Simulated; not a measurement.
System: CeCoGe₃, space group I4mm (No. 107), 5 atoms in the cell.

```cif
data_structure
_symmetry_space_group_name_H-M 'I4mm'
_symmetry_Int_Tables_number 107
_cell_length_a 4.2951
_cell_length_b 4.2951
_cell_length_c 9.7750
_cell_angle_alpha 90.000
_cell_angle_beta 90.000
_cell_angle_gamma 90.000
_cell_volume 180.33
loop_
_atom_site_label
_atom_site_type_symbol
_atom_site_symmetry_multiplicity
_atom_site_Wyckoff_symbol
_atom_site_fract_x
_atom_site_fract_y
_atom_site_fract_z
_atom_site_occupancy
Co1 Co 2 a 0.00000 0.00000 0.00000 1
Ce1 Ce 2 a 0.00000 0.00000 0.33440 1
Ge1 Ge 2 a 0.50000 0.50000 0.27070 1
Ge2 Ge 4 b 0.00000 0.50000 0.09850 1
```

Method: DFT with PBE, PAW plane waves, Ueff = 3.67 eV on Ce f; Ueff = 3.46 eV on Co d, spin-polarised, 6×6×6 k mesh, 420 eV cutoff, Gaussian smearing of 0.037 eV.

What Bader charges does it give?

The Bader charges are Ce +1.41 e, Ge from −0.46 to −0.21 e and Co −0.54 e. Summed over the cell, Ce gives up most (1.4 e) and Ge takes most (0.9 e). The charges of the Ge atoms differ by up to 0.25 e, so they sit on unlike sites. Ce has the largest basins, 20.5 Å³ on average, and Co the smallest, 14.4 Å³.

The run may have settled in a state above the lowest, so this need not be the ground state.

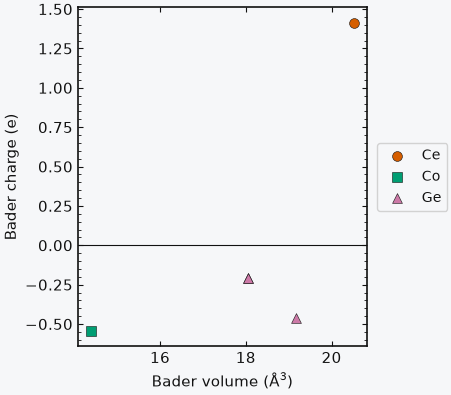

Bader charges of the atoms (positive: electrons lost), against the volumes of their basins.

Run time: the run behind this (5 atoms in its input) took 5 min on one thread (processor not recorded). The program was a development build.
